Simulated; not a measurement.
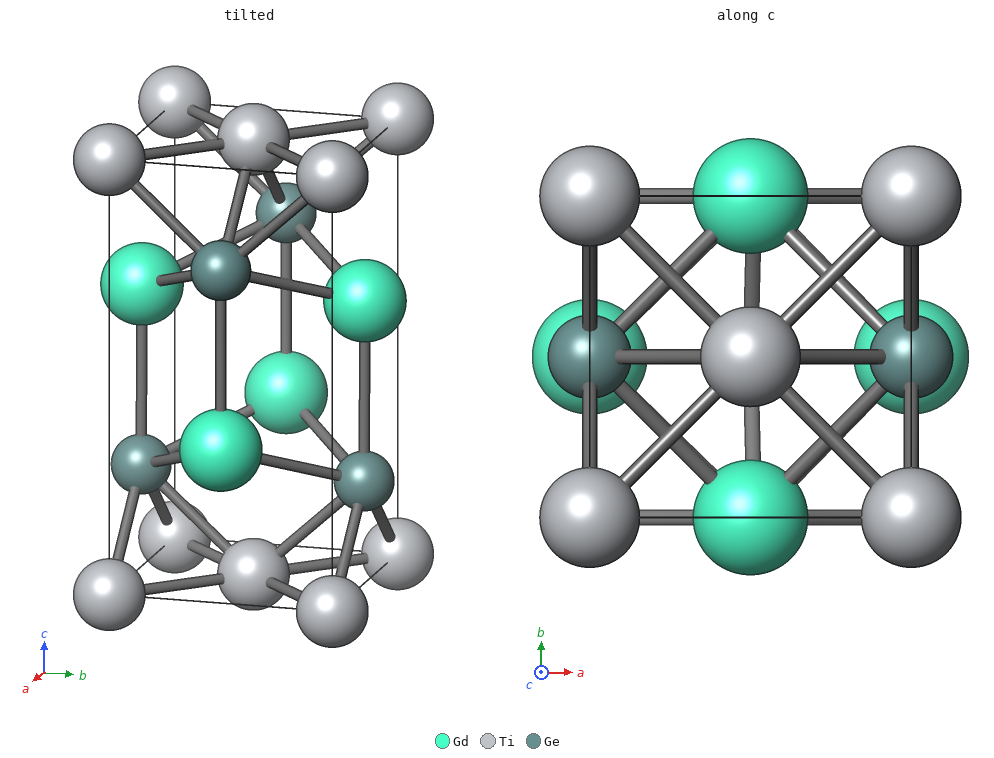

Ball-and-stick representation of a periodic structure, projected slightly off an axis and along the c axis. The lines enclose the unit cell; boundary atoms appear with their images. Cell: a = 4.05 Å, b = 4.05 Å, c = 7.85 Å, α = 90.00°, β = 90.00°, γ = 90.00°.

Origin of the cell: a structure as deposited in the Crystallography Open Database. The cell was then strained or its atoms displaced on purpose. It was run through an electronic-structure code as a DFT input.

Summary of the structure:

Answer. The formula is GdTiGe. Strictly the space group is Pm (No. 6, within 0.01 Å). It is a distorted form of a primitive tetragonal structure, space group P4/nmm (No. 129) within 0.25 Å: PbFCl type. Content of the cell: 2 Gd, 2 Ti, 2 Ge (Z = 2). The neighbours of Gd are five Ge at about 3.0 to 3.2 Å. Each Ti atom is coordinated by four Ti and four Ge (about 2.9 Å to Ti, 2.7 to 2.8 Å to Ge). Around each Ge lie five Gd and four Ti (about 3.0 to 3.2 Å to Gd, 2.7 to 2.8 Å to Ti). The bonds build a three-dimensional framework.

The calculation used DFT r2SCAN, scalar-relativistic, plane waves, PAW, with a 500 eV plane-wave basis, an 8×8×4 k-point mesh, Gaussian smearing of 0.05 eV, collinear spins.

Which atoms carry magnetic moments in this run, and how do they order?

Answer. The state reached is ferrimagnetic. Sizes: Gd 7.2 to 7.3 μB and Ti 0.8 to 0.9 μB; net moment 13.2 μB in the run's cell of 6 atoms.

Does it come out as a metal, or with a gap?

Answer. No gap: in this calculation bands cross the Fermi level.

Are forces and stress small enough to call this relaxed?

Answer. No. The largest force is 0.34 eV/Å, on Ge. The pressure is 0.0 GPa, close to zero.

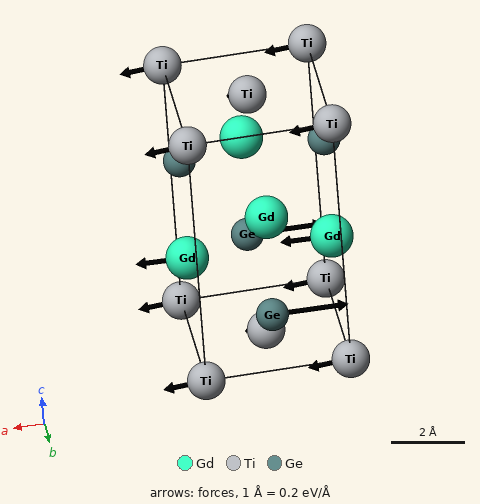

The forces as arrows. The run's cell of 6 atoms is drawn.

Run time: the r2SCAN single point behind this (6 atoms in its input) took 63 s of wall time on 4 threads of Intel Xeon Platinum 8488C (Sapphire Rapids), with a peak memory of 1.7 GiB. Launch command: `dft run input.yaml --threads 4 --pin off --max-ram 8192MiB --backend cpu --events-out ev --progress --plain --runs-dir out`. The host was shared, so the time is rough. The program was a development build.
